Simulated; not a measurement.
System: Te₂W (space group Pmn2_1).

Method: plane-wave DFT, no spin polarisation; energies at scaled volumes of the given cell, shape and fractions fixed, counted from the fit's minimum, third-order Birch-Murnaghan fit. All runs: no spin polarisation.

k mesh 8×5×2; occupations Fermi–Dirac; smearing width 0.05 eV; potentials built-in PAW; wave cutoff 420 eV; density cutoff 1680 eV.

Predict the pressure against volume, with one curve for each functional. The cases: LDA; PBEsol + D4.

The fitted equilibrium volumes, smallest first, are LDA 24.921, PBEsol + D4 24.942 Å³/atom. The fitted bulk moduli, smallest first, are PBEsol + D4 116.0, LDA 116.2 GPa. For LDA, the pressure falls from 3.61 GPa at volume 24.21 Å³/atom to −8.61 GPa at 27.30 Å³/atom, and changes sign near 24.93 Å³/atom. For PBEsol + D4, the pressure falls from 3.72 GPa at volume 24.21 Å³/atom to −8.54 GPa at 27.30 Å³/atom, and changes sign near 24.95 Å³/atom.

LDA:
```
volume (Å³/atom)  pressure (GPa)
           24.21            3.61
           24.72            0.96
           25.24           -1.41
           25.75           -3.53
           26.27           -5.42
           26.78           -7.11
           27.30           -8.61
```

PBEsol + D4:
```
volume (Å³/atom)  pressure (GPa)
           24.21            3.72
           24.72            1.06
           25.24           -1.32
           25.75           -3.44
           26.27           -5.34
           26.78           -7.03
           27.30           -8.54
```

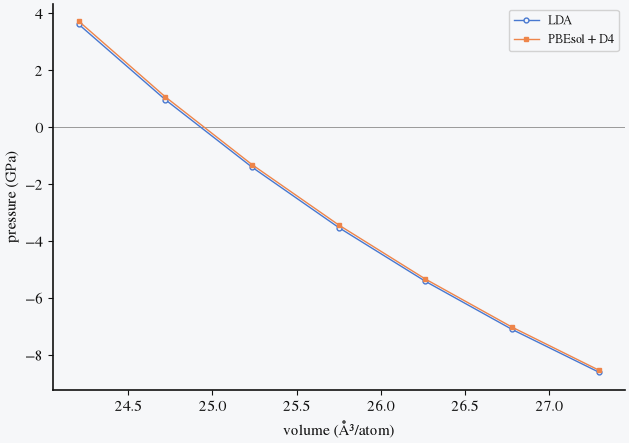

Limits of the calculation: the atomic fractions, and in a volume scan the shape, are frozen while scaling, which makes layered, chain and framework solids too stiff.

Wall times with 12 atoms in the input: LDA single point (7 runs), 53 to 60 s each; PBEsol+D4 single point (7 runs), 55 s to 1.7 min each; LDA equation of state, 6.6 min; PBEsol+D4 equation of state, 8.1 min. They ran on 2 threads of Arm Neoverse V1. This isn't a like-for-like benchmark. The hosts were shared with other jobs. The program was a development build.
